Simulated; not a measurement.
Cell and atoms:

```xyz
4
Lattice="2.4650 0.0000 0.0000 -1.2325 2.1347 0.0000 0.0000 0.0000 6.7384" Properties=species:S:1:pos:R:3 pbc="T T T"
C     0.0000    0.0000    5.0538
C     0.0000    0.0000    1.6846
C     0.0000    1.4232    5.0538
C     1.2325    0.7116    1.6846
```

### Give a crystallographic description of this input.

The element is carbon. The symmetry is that of P6_3/mmc (No. 194), on a primitive hexagonal lattice. In terms of structure types, this is graphite type. The cell holds four atoms. The C atoms are each bonded to three C in a trigonal planar arrangement at 1.42 Å. The contacts within bonding distance build C layers parallel to (001).

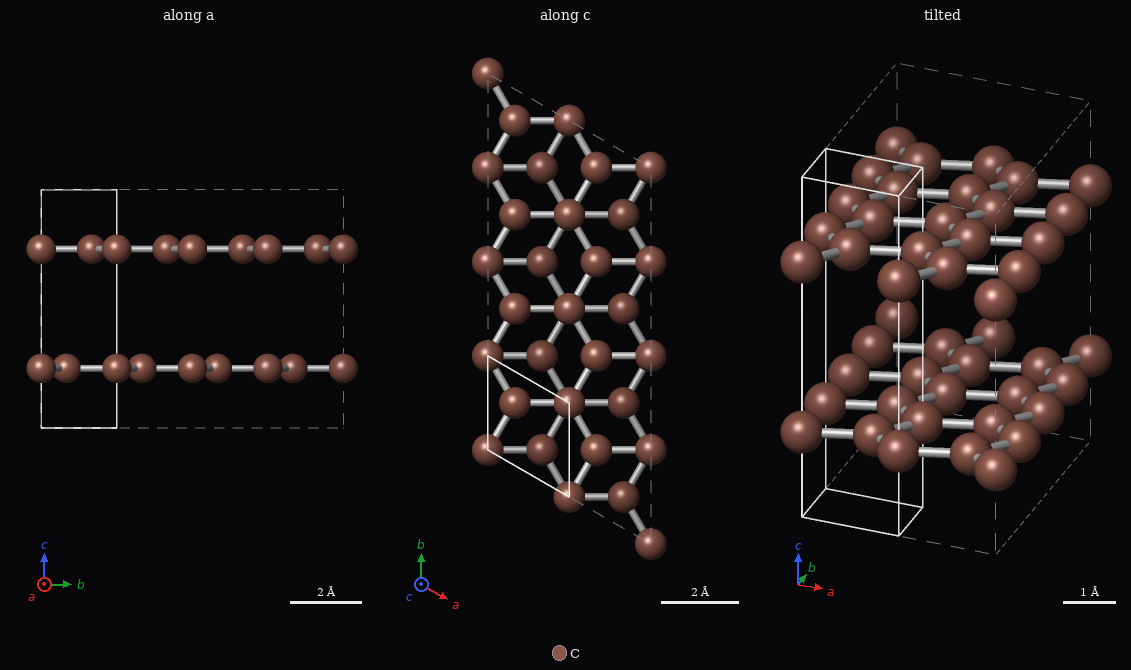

The figure gives a ball-and-stick picture of the atoms, viewed along the a axis, along the c axis and slightly off an axis. The solid frame is a single conventional unit cell within a 2×4×1 block.

Starting structure: a structure based on an entry of the Crystallography Open Database. Earlier steps of the study, as a rule a relaxation of our own, may have changed the cell and positions, so they can lie some per cent off the listed ones. It was run through an electronic-structure code as a DFT input.

Run time: a run of the PBE+D3(BJ) single point behind this (4 atoms in its input) needed 7.5 s of wall time on 2 threads of Intel Xeon Platinum 8259CL (Skylake/Cascade Lake), with a peak memory of 0.47 GiB. The host was shared with other jobs. The program was a development build.
